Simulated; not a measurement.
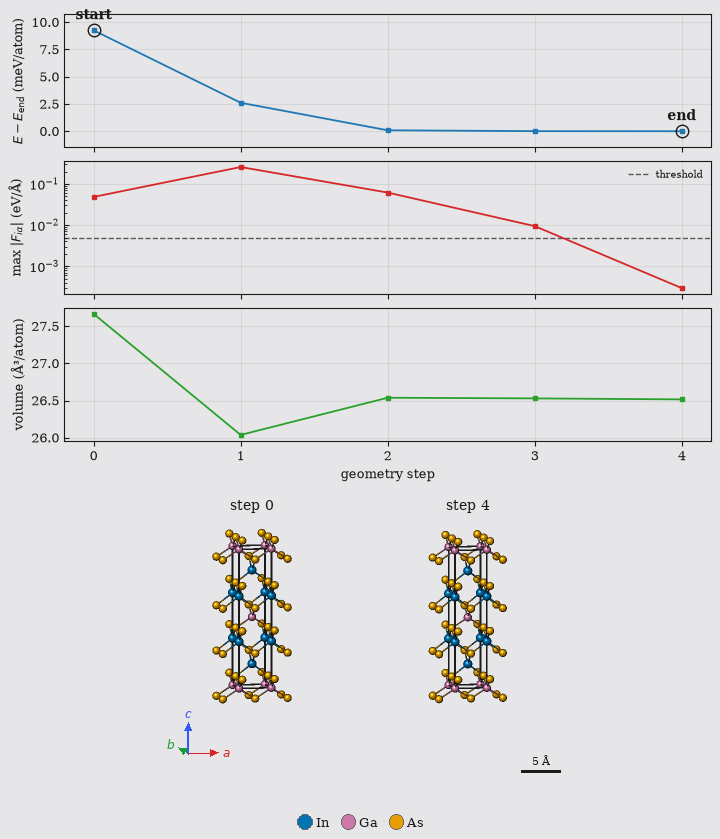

First and last geometry of a relaxation of crystalline In₂GaAs₃ (set up in I-4m2), with the history of the run. The picture is a ball-and-stick view of the conventional cell (2 times the calculation's cell), seen slightly off an axis. Lengths and directions refer to the drawn axes.

The calculation used an electronic-structure code, DFT r2SCAN, scalar-relativistic, plane waves, PAW.

Input file:
```yaml
crystal:
  lattice:
    - [-2.140184, 2.140184, 9.060064]
    - [2.140184, -2.140184, 9.060064]
    - [2.140184, 2.140184, -9.060064]
  atoms:
    - { symbol: In, position: [0.336756, 0.336756, 0.0] }
    - { symbol: In, position: [0.663244, 0.663244, 0.0] }
    - { symbol: Ga, position: [0.0, 0.0, 0.0] }
    - { symbol: As, position: [0.25, 0.75, 0.5] }
    - { symbol: As, position: [0.575475, 0.075475, 0.5] }
    - { symbol: As, position: [0.924525, 0.424525, 0.5] }
basis:
  ecutwfc: 500
kpoints:
  mp_grid: { grid: [12, 12, 12] }
hamiltonian:
  xc: r2scan
scf:
  occupations: { method: gaussian, width: 0.1 }
output:
  forces: true
  stress: true
  eigenvalues: true
  write_density: true
  write_potential: true
  elf: true
  volumetric_format: npy
relax:
  adjacent_minimum: "off"
  f_tol: 0.005
  max_steps: 80
  cell: { stress_tol: 0.05 }
```

Run as
```bash
dft run input.yaml --threads 1 --pin off --max-ram 2560MiB --backend cpu --events-out ev --progress --plain --runs-dir out
```

**Did the run converge, and what did it change?**

The run was cut off at its time limit before it had confirmed the relaxation, so the last structure need not be the relaxed one. The largest moves relative to the cell, 0.010 Å, are those of As5 and As6. As6 goes along +c. Largest moves by element: As 0.010 Å, In 0.008 Å. Ga stays in place. The volume changes by −4.2 %, with a = b 4.280 → 4.206 Å (−1.7 %), c 18.120 → 17.982 Å (−0.8 %). Among the contacts that change: Ga3–As5 2.540 → 2.498 Å, In1–As6 2.666 → 2.631 Å, In1–As4 2.655 → 2.624 Å. The space group stays I-4m2 (No. 119). The energy falls by 9.3 meV per atom in 4 geometry steps. The largest force component goes from 0.048 to 0.0003 eV/Å. The pressure goes from −2.34 to 0.00 GPa. The run took 35 min on 1 thread of Arm Neoverse V1 (shared host), peak memory 1.7 GiB.
